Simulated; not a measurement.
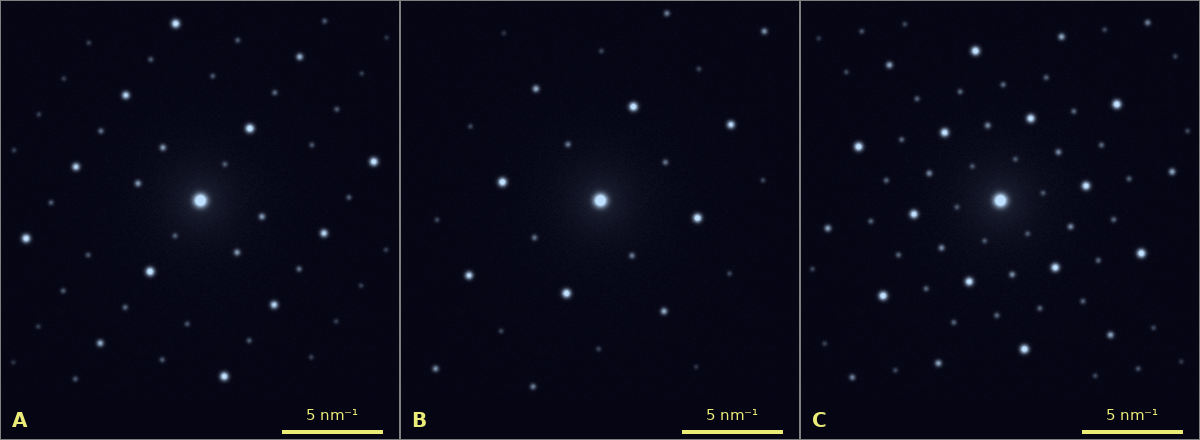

The patterns are kinematic simulations for 200 kV electrons (no multiple scattering; isotropic B = 0.5 Å²).

All three come from Ni₃Sn, space group P6_3/mmc (No. 194), a = 5.295 Å, c = 4.247 Å (hexagonal axes). Structure: the input geometry of an electronic-structure calculation (not necessarily at equilibrium).

Assign the zone axes [001], [101], [212] to A, B and C.

A is [101]: centred rectangular net of 0 1 0 (weak) at d = 4.59 Å and 1 0 -1 at d = 3.12 Å, at 70.1°. B is [212]: rectangular net of -1 0 1 at d = 3.12 Å and -1 2 0 at d = 2.65 Å, at 90.0°. C is [001]: hexagonal net of 1 -1 0 (weak) at d = 4.59 Å and 1 0 0 (weak) at d = 4.59 Å, at 60.0°.

Run time: the calculation behind this (8 atoms in its input) needed 27 s of wall time on 2 threads (processor not recorded). The program was a development build.
